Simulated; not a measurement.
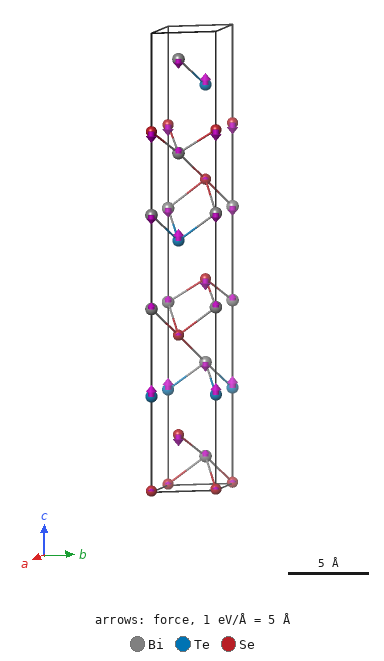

Starting geometry of a crystal of Bi2TeSe2 (built on the database structure type) with the computed forces as purple arrows. The picture is a ball-and-stick view of the conventional cell (3 times the calculation's cell), seen from a free direction. Lengths and directions refer to the drawn axes.

Theory: DFT, r2SCAN+rVV10, plane waves, PAW.

The input:
```yaml
crystal:
  lattice:
    - [2.1047345773, 1.2151690748, 9.6777681679]
    - [-2.1047345773, 1.2151690748, 9.6777681679]
    - [0.0, -2.4303381495, 9.6777681679]
  atoms:
    - { symbol: Bi, position: [0.6037934797, 0.6037934797, 0.6037934797] }
    - { symbol: Bi, position: [0.3992343975, 0.3992343975, 0.3992343975] }
    - { symbol: Te, position: [0.2086748525, 0.2086748525, 0.2086748525] }
    - { symbol: Se, position: [0.0026147291, 0.0026147291, 0.0026147291] }
    - { symbol: Se, position: [0.7856825512, 0.7856825512, 0.7856825512] }
kpoints:
  mp_grid: { grid: [6, 6, 6] }
hamiltonian:
  xc: r2scan
  dispersion: rvv10
scf:
  occupations: { method: fermi_dirac, width: 0.03 }
relax:
  f_tol: 0.01
  cell: {}
  max_steps: 120
```

Command:
```bash
dft run input.yaml --threads 2 --pin off --max-ram 2211MiB --backend cpu --events-out ev --progress --plain --runs-dir out
```

Is this structure relaxed? If not, where do the atoms go?

It isn't relaxed: the largest force vector, on Te3, is 0.15 eV/Å. The final displacements follow the starting forces only in part (cosine between the two patterns 0.57). The largest moves relative to the cell, 0.10 Å, are those of Te3 and Se5. Se5 goes along −c. Largest moves by element: Se 0.10 Å, Te 0.10 Å, Bi 0.04 Å. The drawn cell changes as follows: a = b 4.209 → 4.223 Å (+0.3 %), c 29.033 → 29.951 Å (+3.2 %); the volume changes by +3.8 %. Near-neighbour distances that change, for instance: Bi2–Se4 3.047 → 3.068 Å, Bi1–Se4 3.086 → 3.103 Å. The space group stays R3m (No. 160). The energy falls by 5.7 meV per atom in 5 accepted moves (7 points after the start). Largest force component: 0.15 eV/Å at the start, 0.00089 eV/Å at the end. Pressure: 1.00 GPa at the start and 0.01 GPa at the end. The line search rejected the trial step at point 5 of the run, counted from 0. The SCF was repeated once at an unchanged geometry on a basis and grid sized afresh for the cell, which shifted the energy by 0.2 meV per atom at most. The run took 3.7 min on 2 threads of Arm Neoverse V2, on a shared host, peak memory 1 GiB.
